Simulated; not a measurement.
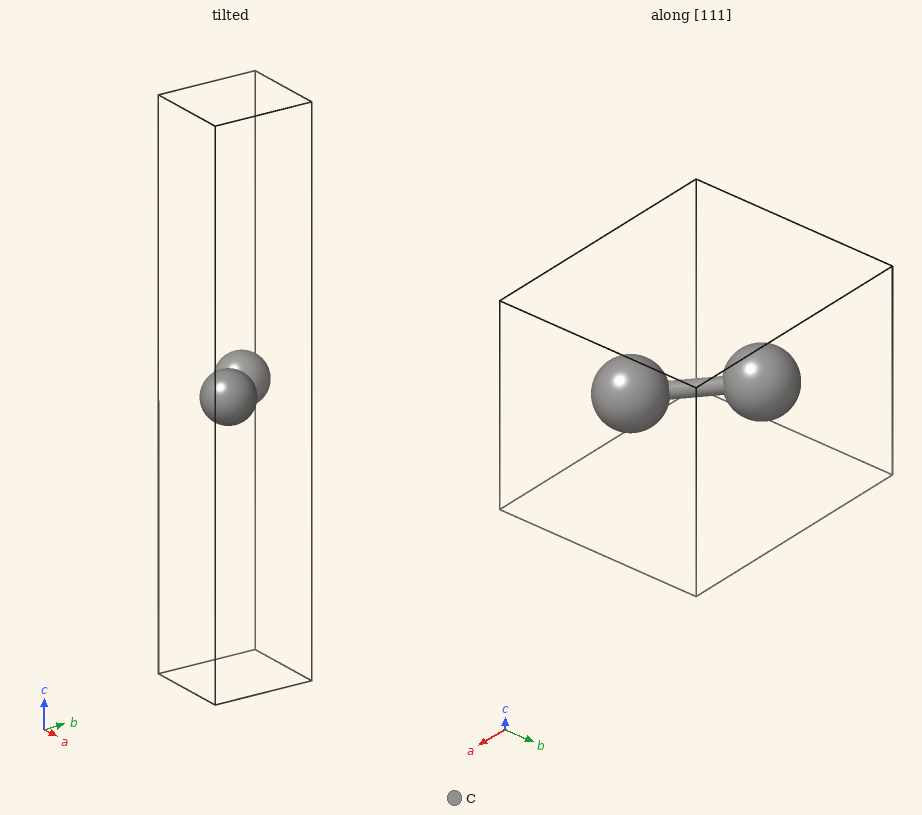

Shown here is a ball-and-stick view of the crystal, taken slightly off an axis and along [111]. Lines trace the edges of the simulation cell. Cell: a = 2.456 Å, b = 2.274 Å, c = 8.524 Å, α = 90.00°, β = 90.00°, γ = 122.68°.

- The element is carbon.
- The cell holds two atoms.
- Each C is bonded to three C in a distorted trigonal planar arrangement at about 1.3 to 1.4 Å.
- The contacts within bonding distance build C layers parallel to (001).

The initial geometry was a structure listed in the Materials Project. The cell was then strained or its atoms displaced on purpose. A calculation with the program used it as input.

At this level of theory the run's own cell isn't at rest (compressed, at 24 GPa and forces up to 3.3 eV/Å), so its distances can differ from those at equilibrium, the more so the softer the solid.

The r2SCAN single point behind this (2 atoms in its input) took 48 s of wall time on one thread of Intel Xeon at 2.5 GHz (Skylake/Cascade Lake), with a peak memory of 0.63 GiB. The host was shared with other jobs. The program was a development build.
